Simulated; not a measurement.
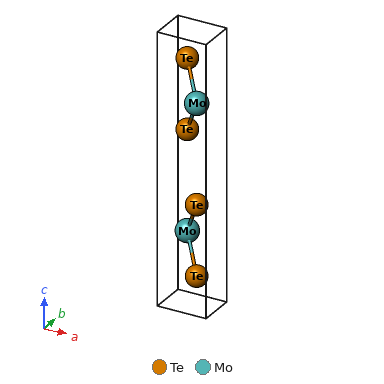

System: Te₂Mo, space group P6_3/mmc (No. 194). The picture shows the cell.

Input file:
```
crystal:
  lattice:
    - [3.4730055105, 0.0, 0.0]
    - [-1.7365027553, 3.0077109996, 0.0]
    - [0.0, 0.0, 13.7746800888]
  atoms:
    - { symbol: Te, position: [0.3333333333, 0.6666666667, 0.6196102697] }
    - { symbol: Te, position: [0.6666666667, 0.3333333333, 0.1196102697] }
    - { symbol: Te, position: [0.3333333333, 0.6666666667, 0.8803897303] }
    - { symbol: Te, position: [0.6666666667, 0.3333333333, 0.3803897303] }
    - { symbol: Mo, position: [0.3333333333, 0.6666666667, 0.25] }
    - { symbol: Mo, position: [0.6666666667, 0.3333333333, 0.75] }
basis:
  ecutwfc: 420
kpoints:
  mp_grid: { grid: [12, 12, 2] }
hamiltonian:
  xc: lda
scf:
  occupations: { method: fixed }
output:
  forces: true
  stress: true
  eigenvalues: true
elastic:
  mode: relaxed_ion
  stencil: two_point
```

Command:
```bash
dft run input.yaml --threads 2 --pin off --max-ram 6144MiB --backend cpu --events-out ev --progress --plain --runs-dir out
```

Method: elastic stress-strain coefficients at zero temperature from small strains of the given cell, Voigt order xx yy zz yz xz xy, Cartesian axes of the cell vectors; plane waves with PAW datasets, Γ-centred k mesh. Level: LDA, no spin polarisation.

```csv
setting,value
wave cutoff,420 eV
k mesh,12×12×2
occupations,fixed
ions,relaxed
strain amplitude,0.002
```

Predict the Young's modulus as a surface whose radius and colour give its value in each direction.

Over all directions E runs from 50 to 130 GPa, a ratio of 2.6, a strong anisotropy. E is 130 GPa along x, 130 GPa along y and 50 GPa along z, and 74 GPa along the body diagonal x + y + z. The Hill averages are K = 45 GPa and G = 36 GPa, Poisson's ratio 0.18; K/G = 1.24.

Stiffness matrix C (GPa), Voigt order:
|  | xx | yy | zz | yz | xz | xy |
| --- | --- | --- | --- | --- | --- | --- |
| xx | 140.2 | 33.6 | 14.4 | 0.0 | 0.0 | 0.0 |
| yy | 33.6 | 140.2 | 14.4 | 0.0 | 0.0 | 0.0 |
| zz | 14.4 | 14.4 | 52.0 | 0.0 | 0.0 | 0.0 |
| yz | 0.0 | 0.0 | 0.0 | 25.9 | 0.0 | 0.0 |
| xz | 0.0 | 0.0 | 0.0 | 0.0 | 25.9 | 0.0 |
| xy | 0.0 | 0.0 | 0.0 | 0.0 | 0.0 | 53.3 |

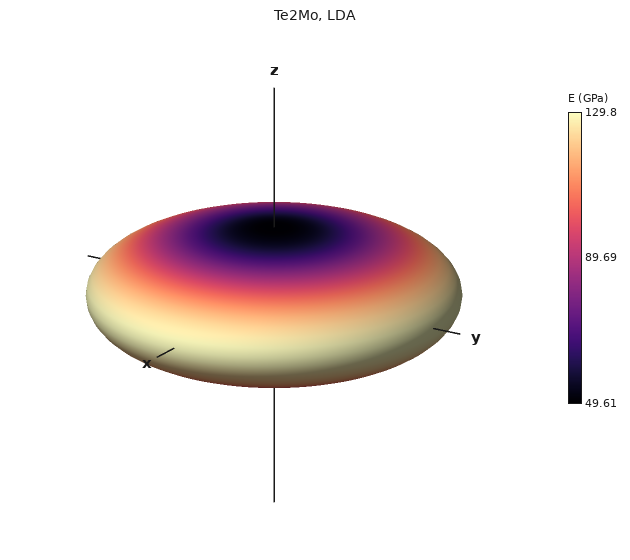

Limits of the calculation: a crossing between the sampled k points may be missed.

The LDA elastic-constant run behind this (6 atoms in its input) took 7.1 min of wall time on 2 threads of Arm Neoverse V1, with a peak memory of 0.84 GiB. The host was shared, so the time is rough. The program was a development build.
